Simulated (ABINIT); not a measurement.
**Run report: HfB2, geometry relaxation (part 2 of 2)**

Continued. System: HfB2 (P6/mmm, 3 atoms in the cell). Method: Kohn-Sham DFT of a periodic cell, r2SCAN, JTH PAW PBE v2.0, no spin polarisation (ABINIT 10.8.3); cutoff 625.86 eV, 6×6×5 k-mesh, fermi-dirac of 0.05 eV. The structure derives from an entry of the Crystallography Open Database.

Geometry of the input (Å; fractional positions):
```
3.1400  0.0000  0.0000
-1.5700  2.7193  0.0000
0.0000  0.0000  3.4800
Hf 0.0000  0.0000  0.0000
B  0.6667  0.3333  0.5000
B  0.3333  0.6667  0.5000
```

What the program printed, continued:
```
--------------------------------------------------------------------------------

 Cartesian components of stress tensor (hartree/bohr^3)
  sigma(1 1)= -8.16539466E-06  sigma(3 2)=  0.00000000E+00
  sigma(2 2)= -8.16539539E-06  sigma(3 1)=  0.00000000E+00
  sigma(3 3)=  2.06296551E-05  sigma(2 1)=  4.40978353E-13

--- !ResultsGS
iteration_state: {dtset: 1, itime: 2, icycle: 1, }
comment   : Summary of ground state results
lattice_vectors:
- [  5.9359802,   0.0000000,   0.0000000, ]
- [ -2.9679901,   5.1407096,   0.0000000, ]
- [  0.0000000,   0.0000000,   6.5698885, ]
lattice_lengths: [   5.93598,    5.93598,    6.56989, ]
lattice_angles: [ 90.000,  90.000, 120.000, ] # degrees, (23, 13, 12)
lattice_volume:   2.0048114E+02
convergence: {deltae: -2.700E-10, res2:  4.072E-09, residm:  3.225E-04, diffor: null, }
etotal    :  -1.48327924E+01
entropy   :   0.00000000E+00
fermie    :   1.03527653E-01
cartesian_stress_tensor: # hartree/bohr^3
- [ -8.16539466E-06,   4.40978353E-13,   0.00000000E+00, ]
- [  4.40978353E-13,  -8.16539539E-06,   0.00000000E+00, ]
- [  0.00000000E+00,   0.00000000E+00,   2.06296551E-05, ]
pressure_GPa:  -4.2159E-02
xred      :
- [ -1.3596E-29,  -2.7191E-29,   0.0000E+00, Hf]
- [  6.6667E-01,   3.3333E-01,   5.0000E-01,  B]
- [  3.3333E-01,   6.6667E-01,   5.0000E-01,  B]
cartesian_forces: # hartree/bohr
- [ -3.02409502E-29,   1.74596207E-29,  -0.00000000E+00, ]
- [  1.51204751E-29,  -8.72981037E-30,  -0.00000000E+00, ]
- [  1.51204751E-29,  -8.72981037E-30,  -0.00000000E+00, ]
force_length_stats: {min:   1.74596207E-29, max:   3.49192415E-29, mean:   2.32794943E-29, }
...

 Integrated electronic density in atomic spheres:
 ------------------------------------------------
 Atom  Sphere_radius  Integrated_density
    1        2.41119          9.68026221
    2        1.70617          1.84211247
    3        1.70617          1.84211247

---OUTPUT-----------------------------------------------------------------------

 Cartesian coordinates (xcart) [bohr]
  2.43325431116567E-46 -1.39782450431796E-28  0.00000000000000E+00
  2.96799010005443E+00  1.71356988324204E+00  3.28494425071894E+00
 -3.33462433936357E-11  3.42713976648409E+00  3.28494425071894E+00
 Reduced coordinates (xred)
 -1.35956375635413E-29 -2.71912751266244E-29  0.00000000000000E+00
  6.66666666666667E-01  3.33333333333333E-01  5.00000000000000E-01
  3.33333333333333E-01  6.66666666666667E-01  5.00000000000000E-01
 Cartesian forces (fcart) [Ha/bohr]; max,rms= 3.02410E-29 1.42557E-29 (free atoms)
 -3.02409501870181E-29  1.74596207305896E-29 -0.00000000000000E+00
  1.51204750935090E-29 -8.72981036529480E-30 -0.00000000000000E+00
  1.51204750935090E-29 -8.72981036529480E-30 -0.00000000000000E+00
 Gradient of E wrt nuclear positions in reduced coordinates (gred)
  1.79509681543626E-28 -1.79509681543626E-28 -0.00000000000000E+00
 -8.97548407718129E-29  8.97548407718129E-29 -0.00000000000000E+00
 -8.97548407718129E-29  8.97548407718129E-29 -0.00000000000000E+00
 Scale of Primitive Cell (acell) [bohr]
  5.93598020014220E+00  5.93598020020319E+00  6.56988850143787E+00
 Real space primitive translations (rprimd) [bohr]
  5.93598020014220E+00  0.00000000000000E+00  0.00000000000000E+00
 -2.96799010012112E+00  5.14070964972613E+00  0.00000000000000E+00
  0.00000000000000E+00  0.00000000000000E+00  6.56988850143787E+00
 Unitary Cell Volume (ucvol) [Bohr^3]=  2.00481137673709E+02
 Angles (23,13,12)= [degrees]
  9.00000000000000E+01  9.00000000000000E+01  1.20000000000218E+02
 Lengths [Bohr]
  5.93598020014220E+00  5.93598020020319E+00  6.56988850143787E+00
 Stress tensor in cartesian coordinates (strten) [Ha/bohr^3]
 -8.16539465803984E-06  4.40978353222900E-13  0.00000000000000E+00
  4.40978353222900E-13 -8.16539539059274E-06  0.00000000000000E+00
  0.00000000000000E+00  0.00000000000000E+00  2.06296551384169E-05
 Total energy (etotal) [Ha]= -1.48327923641971E+01

 Difference of energy with previous step (new-old):
           Absolute (Ha)=-7.15741E-06
           Relative     =-4.82540E-07

--- Iteration: ( 3/60) Internal Cycle: (1/1)
--------------------------------------------------------------------------------

---SELF-CONSISTENT-FIELD CONVERGENCE--------------------------------------------

--- !BeginCycle
iteration_state: {dtset: 1, itime: 3, icycle: 1, }
solver: {iscf: 17, nstep: 100, nline: 4, wfoptalg: 10, }
tolerances: {tolvrs: 1.00E-07, }
...

     iter   Etot(hartree)      deltaE(h)  residm     nres2
 ETOT  1  -14.832799355428    -1.483E+01 9.194E-04 3.485E-03
 ETOT  2  -14.832795664719     3.691E-06 2.618E-04 4.412E-04
 ETOT  3  -14.832795798950    -1.342E-07 2.906E-04 8.170E-06
 ETOT  4  -14.832795839551    -4.060E-08 2.429E-04 5.311E-07
 ETOT  5  -14.832795841215    -1.664E-09 2.606E-04 1.309E-08

 At SCF step    5       nres2   =  1.31E-08 < tolvrs=  1.00E-07 =>converged.

Result for kinetic energy density :

--------------------------------------------------------------------------------
 Total kinetic energy density [Ha/Bohr^3]
)     Maximum=    2.1749E-01  at reduced coord.    0.3500    0.6750    0.5111
)     Minimum=    9.7749E-03  at reduced coord.    0.6500    0.3250    0.0000
   Integrated=    8.9526E+00
--------------------------------------------------------------------------------

 Cartesian components of stress tensor (hartree/bohr^3)
  sigma(1 1)=  2.26821337E-07  sigma(3 2)=  0.00000000E+00
  sigma(2 2)=  2.26820604E-07  sigma(3 1)=  0.00000000E+00
  sigma(3 3)= -1.92350124E-07  sigma(2 1)=  4.41389662E-13

--- !ResultsGS
iteration_state: {dtset: 1, itime: 3, icycle: 1, }
comment   : Summary of ground state results
lattice_vectors:
- [  5.9400398,   0.0000000,   0.0000000, ]
- [ -2.9700199,   5.1442253,   0.0000000, ]
- [  0.0000000,   0.0000000,   6.5585215, ]
lattice_lengths: [   5.94004,    5.94004,    6.55852, ]
lattice_angles: [ 90.000,  90.000, 120.000, ] # degrees, (23, 13, 12)
lattice_volume:   2.0040811E+02
convergence: {deltae: -1.664E-09, res2:  1.309E-08, residm:  2.606E-04, diffor: null, }
etotal    :  -1.48327958E+01
entropy   :   0.00000000E+00
fermie    :   1.04009537E-01
cartesian_stress_tensor: # hartree/bohr^3
- [  2.26821337E-07,   4.41389662E-13,   0.00000000E+00, ]
- [  4.41389662E-13,   2.26820604E-07,   0.00000000E+00, ]
- [  0.00000000E+00,   0.00000000E+00,  -1.92350124E-07, ]
pressure_GPa:  -2.5625E-03
xred      :
- [ -2.3091E-29,  -1.7700E-29,   0.0000E+00, Hf]
- [  6.6667E-01,   3.3333E-01,   5.0000E-01,  B]
- [  3.3333E-01,   6.6667E-01,   5.0000E-01,  B]
cartesian_forces: # hartree/bohr
- [ -3.02202827E-29,   5.23430651E-29,  -0.00000000E+00, ]
- [  1.51101414E-28,   4.71087586E-28,  -0.00000000E+00, ]
- [ -1.20881131E-28,  -5.23430651E-28,  -0.00000000E+00, ]
force_length_stats: {min:   6.04405654E-29, max:   5.37207496E-28, mean:   3.64125137E-28, }
...

 Integrated electronic density in atomic spheres:
 ------------------------------------------------
 Atom  Sphere_radius  Integrated_density
    1        2.41119          9.68253987
    2        1.70617          1.84325286
    3        1.70617          1.84325286

---OUTPUT-----------------------------------------------------------------------

 Cartesian coordinates (xcart) [bohr]
 -8.45942586049843E-29 -9.10525216580787E-29  0.00000000000000E+00
  2.97001988999657E+00  1.71474178301155E+00  3.27926075140583E+00
 -3.33695586029740E-11  3.42948356602311E+00  3.27926075140583E+00
 Reduced coordinates (xred)
 -2.30913363503635E-29 -1.76999480932858E-29  0.00000000000000E+00
  6.66666666666667E-01  3.33333333333333E-01  5.00000000000000E-01
  3.33333333333333E-01  6.66666666666667E-01  5.00000000000000E-01
 Cartesian forces (fcart) [Ha/bohr]; max,rms= 5.23431E-28 2.44268E-28 (free atoms)
 -3.02202827239020E-29  5.23430650961772E-29 -0.00000000000000E+00
  1.51101413619510E-28  4.71087585869711E-28 -0.00000000000000E+00
 -1.20881130895608E-28 -5.23430650965888E-28 -0.00000000000000E+00
 Gradient of E wrt nuclear positions in reduced coordinates (gred)
  1.79509681543626E-28 -3.59019363087252E-28 -0.00000000000000E+00
 -8.97548407718129E-28 -1.97460649697988E-27 -0.00000000000000E+00
  7.18038726174503E-28  2.33362586006714E-27  0.00000000000000E+00
 Scale of Primitive Cell (acell) [bohr]
  5.94003978002652E+00  5.94003978008755E+00  6.55852150281166E+00
 Real space primitive translations (rprimd) [bohr]
  5.94003978002652E+00  0.00000000000000E+00  0.00000000000000E+00
 -2.97001989006331E+00  5.14422534903467E+00  0.00000000000000E+00
  0.00000000000000E+00  0.00000000000000E+00  6.55852150281166E+00
 Unitary Cell Volume (ucvol) [Bohr^3]=  2.00408106766623E+02
 Angles (23,13,12)= [degrees]
  9.00000000000000E+01  9.00000000000000E+01  1.20000000000218E+02
 Lengths [Bohr]
  5.94003978002652E+00  5.94003978008755E+00  6.55852150281166E+00
 Stress tensor in cartesian coordinates (strten) [Ha/bohr^3]
  2.26821336823946E-07  4.41389662243432E-13  0.00000000000000E+00
  4.41389662243432E-13  2.26820603597966E-07  0.00000000000000E+00
  0.00000000000000E+00  0.00000000000000E+00 -1.92350124446350E-07
 Total energy (etotal) [Ha]= -1.48327958412152E+01

 Difference of energy with previous step (new-old):
           Absolute (Ha)=-3.47702E-06
           Relative     =-2.34414E-07

 At Broyd/MD step   3, gradients are converged :
  max grad (force/stress) = 2.2682E-05 < tolmxf= 1.0000E-04 ha/bohr (free atoms)

================================================================================

 ----iterations are completed or convergence reached----

 Mean square residual over all n,k,spin=   15.593E-07; max=  26.062E-05
 reduced coordinates (array xred) for    3 atoms
      -0.000000000000     -0.000000000000      0.000000000000
       0.666666666667      0.333333333333      0.500000000000
       0.333333333333      0.666666666667      0.500000000000
 rms dE/dt=  1.1210E-27; max dE/dt=  2.6926E-27; dE/dt below (all hartree)
    1       0.000000000000      0.000000000000      0.000000000000
    2      -0.000000000000     -0.000000000000      0.000000000000
    3       0.000000000000      0.000000000000      0.000000000000

 cartesian coordinates (angstrom) at end:
    1     -0.00000000000000    -0.00000000000000     0.00000000000000
    2      1.57166684064858     0.90740227353730     1.73531005707536
    3     -0.00000000001766     1.81480454707460     1.73531005707536

 cartesian forces (hartree/bohr) at end:
    1     -0.00000000000000     0.00000000000000    -0.00000000000000
    2      0.00000000000000     0.00000000000000    -0.00000000000000
    3     -0.00000000000000    -0.00000000000000    -0.00000000000000
 frms,max,avg= 2.4426764E-28 5.2343065E-28   0.000E+00  0.000E+00  0.000E+00 h/b

 cartesian forces (eV/Angstrom) at end:
    1     -0.00000000000000     0.00000000000000    -0.00000000000000
    2      0.00000000000000     0.00000000000000    -0.00000000000000
    3     -0.00000000000000    -0.00000000000000    -0.00000000000000
 frms,max,avg= 1.2560747E-26 2.6915886E-26   0.000E+00  0.000E+00  0.000E+00 e/A
 length scales=  5.940039780027  5.940039780088  6.558521502812 bohr
              =  3.143333681315  3.143333681347  3.470620114151 angstroms
 Fermi (or HOMO) energy (hartree) =   0.10401   Average Vxc (hartree)=  -0.49435
 Eigenvalues (hartree) for nkpt=  21  k points:
 kpt#   1, nband= 13, wtk=  0.00556, kpt=  0.0000  0.0000  0.0000 (reduced coord)
  -2.22199   -1.05319   -1.03382   -1.03382   -0.42133    0.00427    0.00428    0.00428
   0.00611    0.27337    0.27337    0.30066    0.30165
      occupation numbers for kpt#   1
   2.00000    2.00000    2.00000    2.00000    2.00000    2.00000    2.00000    2.00000
   2.00000    0.00000    0.00000    0.00000    0.00000
 prteigrs : prtvol=0 or 1, do not print more k-points.

--- !EnergyTerms
iteration_state     : {dtset: 1, itime: 3, icycle: 1, }
comment             : Components of total free energy in Hartree
kinetic             :  8.95261237471661E+00
hartree             :  5.73018538172559E+00
xc                  : -1.07522033632751E+01
Ewald energy        : -4.88604612335332E+01
psp_core            :  9.09115934105552E+00
local_psp           :  3.22077097784553E-01
PAW spherical_terms :  2.06839840624218E+01
internal            : -1.48326463391043E+01
'-kT*entropy'       : -1.56665300416125E-04
total_energy        : -1.48328030044047E+01
total_energy_eV     : -4.03621131663405E+02
...

--- !EnergyTermsDC
iteration_state     : {dtset: 1, itime: 3, icycle: 1, }
comment             : '"Double-counting" decomposition of free energy'
band_energy         : -1.17938156911338E+01
Ewald energy        : -4.88604612335332E+01
psp_core            :  9.09115934105552E+00
xc_dc               : -9.45804946332949E+00
PAW spherical_terms :  4.61885278710262E+01
internal            : -1.48326391759147E+01
'-kT*entropy'       : -1.56665300416125E-04
total_energy_dc     : -1.48327958412152E+01
total_energy_dc_eV  : -4.03620936743087E+02
...

--- !EnergyTermsWithPAWCore
iteration_state     : {dtset: 1, itime: 3, icycle: 1, }
comment             : 'Components of total free energy, including PAW core contributions'
Total energy        : -1.51287975150921E+04
Total energy DC     : -1.51287975079289E+04
Total energy (eV)   : -4.11675552620408E+05
Total energy DC (eV): -4.11675552425488E+05
...

 Cartesian components of stress tensor (hartree/bohr^3)
  sigma(1 1)=  2.26821337E-07  sigma(3 2)=  0.00000000E+00
  sigma(2 2)=  2.26820604E-07  sigma(3 1)=  0.00000000E+00
  sigma(3 3)= -1.92350124E-07  sigma(2 1)=  4.41389662E-13

-Cartesian components of stress tensor (GPa)         [Pressure= -2.5625E-03 GPa]
- sigma(1 1)=  6.67331412E-03  sigma(3 2)=  0.00000000E+00
- sigma(2 2)=  6.67329255E-03  sigma(3 1)=  0.00000000E+00
- sigma(3 3)= -5.65913604E-03  sigma(2 1)=  1.29861322E-08

== END DATASET(S) ==============================================================
================================================================================

 -outvars: echo values of variables after computation  --------
            acell      5.9400397800E+00  5.9400397801E+00  6.5585215028E+00 Bohr
           etotal     -1.4832795841E+01
            fcart     -3.0220282724E-29  5.2343065096E-29 -0.0000000000E+00
                       1.5110141362E-28  4.7108758587E-28 -0.0000000000E+00
                      -1.2088113090E-28 -5.2343065097E-28 -0.0000000000E+00
            rprim      1.0000000000E+00  0.0000000000E+00  0.0000000000E+00
                      -5.0000000000E-01  8.6602540378E-01  0.0000000000E+00
                       0.0000000000E+00  0.0000000000E+00  1.0000000000E+00
           strten      2.2682133682E-07  2.2682060360E-07 -1.9235012445E-07
                       0.0000000000E+00  0.0000000000E+00  4.4138966224E-13
           xangst     -4.4765353797E-29 -4.8182919424E-29  0.0000000000E+00
                       1.5716668406E+00  9.0740227354E-01  1.7353100571E+00
                      -1.7658409939E-11  1.8148045471E+00  1.7353100571E+00
             xred     -2.3091336350E-29 -1.7699948093E-29  0.0000000000E+00
                       6.6666666667E-01  3.3333333333E-01  5.0000000000E-01
                       3.3333333333E-01  6.6666666667E-01  5.0000000000E-01
 Calculation completed.
```

Trajectory as extended XYZ (Å, eV, eV/Å), 3 frames, from step=0 to step=2:
```
3
Lattice="3.1400 0.0000 0.0000 -1.5700 2.7193 0.0000 0.0000 0.0000 3.4800" Properties=species:S:1:pos:R:3:forces:R:3 step=0 energy=-403.62065
Hf    0.0000    0.0000    0.0000    0.0000   0.0000   0.0000
B     1.5700    0.9064    1.7400    0.0000   0.0000   0.0000
B     0.0000    1.8129    1.7400    0.0000   0.0000   0.0000
3
Lattice="3.1412 0.0000 0.0000 -1.5706 2.7203 0.0000 0.0000 0.0000 3.4766" Properties=species:S:1:pos:R:3:forces:R:3 step=1 energy=-403.62084
Hf    0.0000    0.0000    0.0000    0.0000   0.0000   0.0000
B     1.5706    0.9068    1.7383    0.0000   0.0000   0.0000
B     0.0000    1.8136    1.7383    0.0000   0.0000   0.0000
3
Lattice="3.1433 0.0000 0.0000 -1.5717 2.7222 0.0000 0.0000 0.0000 3.4706" Properties=species:S:1:pos:R:3:forces:R:3 step=2 energy=-403.62094
Hf    0.0000    0.0000    0.0000    0.0000   0.0000   0.0000
B     1.5717    0.9074    1.7353    0.0000   0.0000   0.0000
B     0.0000    1.8148    1.7353    0.0000   0.0000   0.0000
```

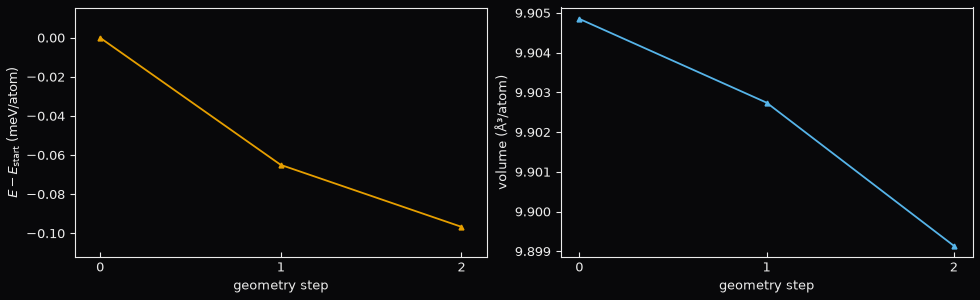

**Figure 1.** Progress of the relaxation, step by step (steps are counted from 0). The energy falls by 0.1 meV per atom in 2 geometry steps. All forces vanish by symmetry, so only the cell relaxes. No atom moves by more than 0.005 Å relative to the cell. 

Command: `abinit run.abi > log 2>&1`.
